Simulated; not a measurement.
# LuH2 (Fm-3m): a series of runs, part 2 of 2

**5. Single point, PBE0**

Input file input:

```
crystal:
  lattice:
    - [0.0, 2.5165, 2.5165]
    - [2.5165, 0.0, 2.5165]
    - [2.5165, 2.5165, 0.0]
  atoms:
    - { symbol: Lu, position: [0.0, 0.0, 0.0] }
    - { symbol: H, position: [0.75, 0.75, 0.75] }
    - { symbol: H, position: [0.25, 0.25, 0.25] }
hamiltonian:
  xc: pbe0
  pseudopotentials: { kind: paw }
kpoints:
  mp_grid: { grid: [5, 5, 5] }
scf:
  occupations: { method: fermi_dirac, width: 0.05 }
output:
  forces: true
  stress: true
  eigenvalues: true
  write_density: true
  write_potential: true
  elf: true
  volumetric_format: npy
```

Potentials or basis: built-in PAW.

Output:

```text
Warning: output.stress: scf.convergence.dr2_threshold = 1e-7 eV (the SCF's general default) is looser than the 3e-10 eV advised for a printed stress (1e-10 eV for each atom of the cell: 3). What an SCF threshold leaves in a stress goes as its square root, and in the free energy as the threshold itself, and one threshold admits the most on a small cell: of the crystals measured, under no hybrid functional and no lock of the moments, on runs that ended without the residual-converged pass, on stresses that held no estimate of that error, the worst erred by over 100 MPa in a component at 1e-7 eV an atom and by under 5 at 1e-10. Set scf.convergence.dr2_threshold to 3e-10 eV or tighter. The threshold is an SCF's pass mark: one that does not reach it within its budget of iterations ends unconverged, or closes short of it on a stop that the run arms, and scf.convergence.dr2_threshold's page says what that costs each kind of run
Warning: output.stress: scf.exx.energy_threshold = 1e-6 eV is looser than the 3e-8 eV advised for a stress under a hybrid functional (1e-8 eV for each atom of the cell: 3). Every SCF of the exchange loop can meet its threshold on dr2 while the loop round them stops early: no threshold on dr2 bounds what that leaves in the stress. Set scf.exx.energy_threshold to 3e-8 eV or tighter. The threshold is the loop's pass mark: a loop that does not reach it within its budget of cycles ends unconverged, and scf.exx.energy_threshold's page has the law
GPUs: using 1 of 1 available (devices: 1).
Engine: dft, x86_64-unknown-linux-gnu
Pseudopotentials: kind: paw
Pseudopotential: Lu, paw, valence charge 25, recommended cutoff 420 eV (normal), Lu.paw
Pseudopotential: H, paw, valence charge 1, recommended cutoff 420 eV (normal), H.paw
Functional definition: PBE0
  parameter a = 0.25
  parameter kappa = 0.804
  parameter beta = 0.06672455060314922
  exchange = (1 - a)*pbe_x(kappa = kappa, mu = beta*pi^2/3) + a*exact_x
  correlation = pbe_c(beta = beta)
device memory: the entry about to start is reckoned to put 0.4 GiB on a device that reports 64.1 GiB free (of which the cap on the GPU budget leaves the run 18.0 GiB)
GPU FFT provider: cuFFT
GPU libraries: cuBLAS 13.8.2, cuFFT 12.4.0, cuSOLVER 12.3.4
Crystal: 3 atoms, lattice volume = 31.873 Å³
Basis set: ecut = 420 eV, 609 PW (Γ), exchange–correlation on 48×48×48 points (8 copies of the dense FFT grid, shifted against one another)
Bands: 18, of which v1, the nominal top of the filled ones, is band 14 counted from 1 (13 counted from 0)
Symmetry: 48 space group operations
Space group: Fm-3m (ITA 225), of the structure as read, at distance tolerance 3.2e-5 Å
k-points: 10 of 125
Non-local potential: Lu, projectors of the file, l = 0: 3, l = 1: 2, l = 2: 2, l = 3: 3
Non-local potential: H, projectors of the file, l = 0: 2, l = 1: 1
PAW form: soft (Blöchl's): semilocal exchange-correlation on the pseudo side does not see the compensation charge
PAW frozen core: Lu, regenerated for the run's functional, and the local potential with it (the file was generated under x = pbe(κ = 0.804, μ = 0.2195149727645171), c = pbe(β = 0.06672455060314922))
[... 63 lines left out ...]
SCF iter   2: F=-14763.842811 eV  HF=-14763.842811 eV  |F-HF|=8.19e-11  |Δ(HF+E_count)|=  7.28e-10  Δρ=7.27e-7  dr2=2.16e-10  ethr=5.45e-12  ⟨swp⟩=4.2  Hψ=539  notcnv=0
SCF 4 converged in 2 iterations: F = -14763.842811 eV  dr2 = 2.16e-10
  Residual-converged pass: ⟨swp⟩=2.6  Hψ=293  notcnv=0  max |occ|·‖R‖ = 2.4e-6 eV (tolerance 2.4e-6 eV)  dr2=2.16e-10  dr2_onsite=2.48e-10  max |Δocc| = 6.5e-17
hybrid outer 3: dexx = +1.237e-9 eV, tail = 9.85e-10 eV, Δε = 1.12e-4 eV (about 2.34e-5 eV left of the loop's levels), ΔF = 2.17e-19 eV/Å (tail 1.46e-19)
hybrid SCF converged: 3 outer / 16 inner (+6 warm-up), last move |dexx| = 1.24e-9 eV, tail = 9.85e-10 eV
Stability not checked: this state was not tested for a lower state beside it, because the functional holds exact exchange (a hybrid, or Hartree-Fock), whose exchange loop this test does not read (fock_operator; see scf.lower_state_search)
Free energy (F): -14763.842811 eV
Frozen-core exchange: fock
Harris-Foulkes:  -14763.842811 eV  (|F-HF|=8.19e-11)
Internal energy: -14763.834835 eV  (E = F + TS)
E sigma→0 (E₀):  -14763.838823 eV
Entropy (-TS):   -0.007976 eV (-2.659 meV/atom)
Fermi energy:    13.256867 eV
--- Per-component energies (eV) ---
  E_band       = -78.756196
  E_kinetic    = 444.412156
  E_local      = -6798.811697  (includes V_loc(G=0)·N_el)
  E_nonlocal   = 566.659610
  E_hartree    = 2851.413745
  E_xc         = -182.458373
  E_vxc        = -217.584131  (∫ρ·V_xc dr)
  E_exx        = -121.277081  (= α·E_x^exact, valence–valence)
  E_paw        = -7295.239204  (= ΣΔE_a)
  E_vpaw       = 466.296354  (= ΣTr[D̂ρ^β])
  E_aug_tail   = -0.002336  (compensation charges beyond the density's cutoff)
  E_ewald      = -4230.173500
  E_core_change = 1.641845  (= ΣΔE_core)
  E_smearing   = -0.007976  (= −TS)
  E_closure    = -0.000000  (closes the sum)
  Σ components = -14763.842811   (vs F -14763.842811, Δ=0.00e0)
--- Forces (eV/Å), atoms counted from 1 ---
  atom   1  Lu     0.00000000    -0.00000000     0.00000000
  atom   2  H     -0.00000000     0.00000000     0.00000000
  atom   3  H     -0.00000000     0.00000000     0.00000000
  max |Σ_I F_I| component: 1.81e-19 eV/Å
--- Stress (GPa, compression-positive) ---
       -0.328563       0.000000       0.000000
        0.000000      -0.328563       0.000000
        0.000000      -0.000000      -0.328563
  P = ⅓ Tr σ = -0.3286 GPa (-3.286 kbar)
--- Band table (eV; the first three rows and the last of 10) ---
  k-point 0: bands = ["-46.4377", "-15.6342", "-15.6342", "-15.6342", "2.1789", "4.7936", "5.0095", "5.0095", "5.0095", "5.0807", "5.0807", "5.0807", "11.7616", "15.6143", "15.6143", "15.6143", "18.7422", "18.7422"]
  k-point 1: bands = ["-46.4284", "-15.8209", "-15.6540", "-15.6540", "3.1389", "4.8245", "5.0127", "5.0222", "5.0222", "5.0581", "5.0581", "5.0817", "9.5472", "16.0059", "16.0059", "18.3773", "18.3773", "18.5631"]
  k-point 2: bands = ["-46.4131", "-16.1094", "-15.6877", "-15.6877", "4.8093", "4.8944", "5.0153", "5.0153", "5.0537", "5.0537", "5.0832", "5.0955", "7.9921", "15.7316", "15.7316", "18.9159", "19.7606", "19.7606"]
  k-point 9: bands = ["-46.4039", "-16.0294", "-15.8956", "-15.7703", "4.9589", "4.9695", "5.0104", "5.0261", "5.0341", "5.0426", "5.0474", "6.8033", "7.1857", "12.0634", "16.5196", "19.2049", "20.1130", "21.7621"]
```

It took 12 s on 1 × NVIDIA H100 80GB HBM3 with 2 threads of AMD EPYC 7R13 (Zen 3), shared host; peak memory 1.7 GiB.

What came out:

| Quantity | Value |
| --- | --- |
| Free energy | -14763.8428 eV |
| Pressure | -0.3 GPa |
| Band gap on the k mesh | none (metal or under the smearing width) |

The maps below are laid out on the conventional cell.

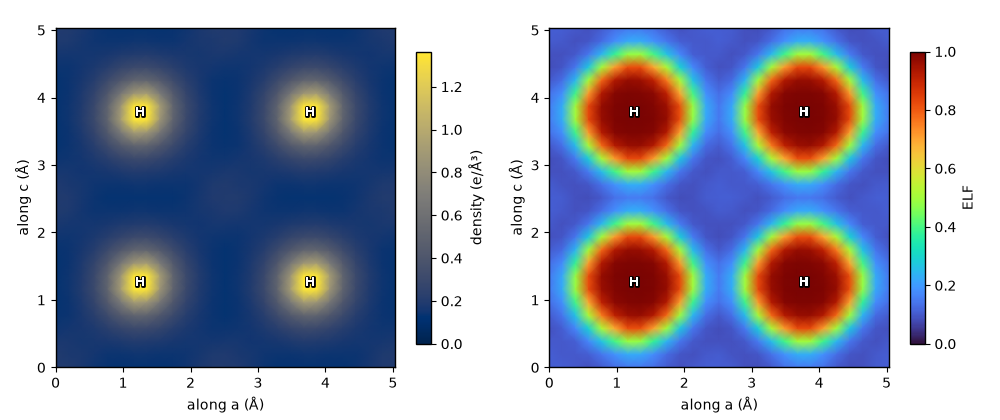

Density (left) and ELF (right) in the ac plane at y = 0.250 (fractional), which holds H. Only atoms in the plane are labelled. Both are smooth PAW fields of the valence electrons: close to the nuclei they are not physical.

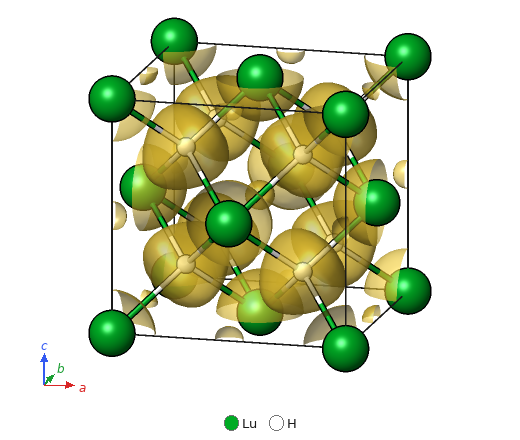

Surface of ELF = 0.48, just under the lower of the main maxima, in one cell; it is cut at the cell's faces.

Maxima of ELF: 1.00 at H; 0.54 between the atoms, 2.2 Å from H.

Caveat: the k mesh is coarse (spacing up to 0.43 Å⁻¹), so the values aren't converged, least of all with exact exchange; the PAW data sets come from PBE, with cores solved anew for the run's functional, which leaves a small shift of forces and pressure; the thresholds are loose for stress. The run has no spin-orbit coupling, so splittings on Lu are missing.

**6. Single point, PBEsol0**

Edit input of step 5 so:

```diff
@@ -10,3 +10,3 @@
 hamiltonian:
-  xc: pbe0
+  xc: { exchange: pbesol, correlation: pbesol, exx: { coeff: 0.25 } }
   pseudopotentials: { kind: paw }
@@ -20,5 +20 @@
   eigenvalues: true
-  write_density: true
-  write_potential: true
-  elf: true
-  volumetric_format: npy
```

Potentials or basis: built-in PAW.

It took 13 s on 1 × NVIDIA H100 80GB HBM3 with 2 threads of AMD EPYC 7R13 (Zen 3), shared host; peak memory 1.7 GiB.

Results (log left out):

```
Free energy            : -14676.4813 eV
Pressure               : -2.8 GPa
Band gap on the k mesh : none (metal or under the smearing width)
```

Levels at points of the mesh, in eV from the Fermi level:
| k point | band 9 | band 10 | band 11 | band 12 | band 13 | band 14 | band 15 | band 16 | band 17 | band 18 |
| --- | --- | --- | --- | --- | --- | --- | --- | --- | --- | --- |
| (0.00, 0.00, 0.00) | -8.22 | -8.15 | -8.15 | -8.15 | -1.33 | 2.32 | 2.32 | 2.32 | 5.46 | 5.46 |

Caveat: the k mesh is coarse (spacing up to 0.43 Å⁻¹), so the values aren't converged, least of all with exact exchange; the PAW data sets come from PBE, with cores solved anew for the run's functional, which leaves a small shift of forces and pressure; the thresholds are loose for stress. Spin-orbit coupling is left out, which matters for the levels of Lu.

**7. Overview**

```csv
level,screening (1/Å),share of exact exchange,gap on the mesh (eV),pressure (GPa)
HSE06 form with a typed share of exact exchange,0.2,0.3,none,-0.2
HSE06 form with a typed share of exact exchange,0.2,0.4,none,-0.2
HSE06 form with a typed share of exact exchange,0.2,0.5,none,-0.2
PBE0,-,-,none,-0.3
PBEsol0,-,-,none,-2.8
```

Alike in all rows: task single point; potentials or basis built-in PAW; no spin polarisation; cell as given; k mesh 5 × 5 × 5; cutoff (eV) 420; smearing fermi-dirac 0.05 eV; the mesh is coarse, so values aren't converged.

Caveats: all runs use coarse meshes; the PAW data sets come from PBE, with cores solved anew for the run's functional, which leaves a small shift of forces and pressure; the thresholds are loose for stress.

Absolute energies hang on the potentials; compare differences alone.
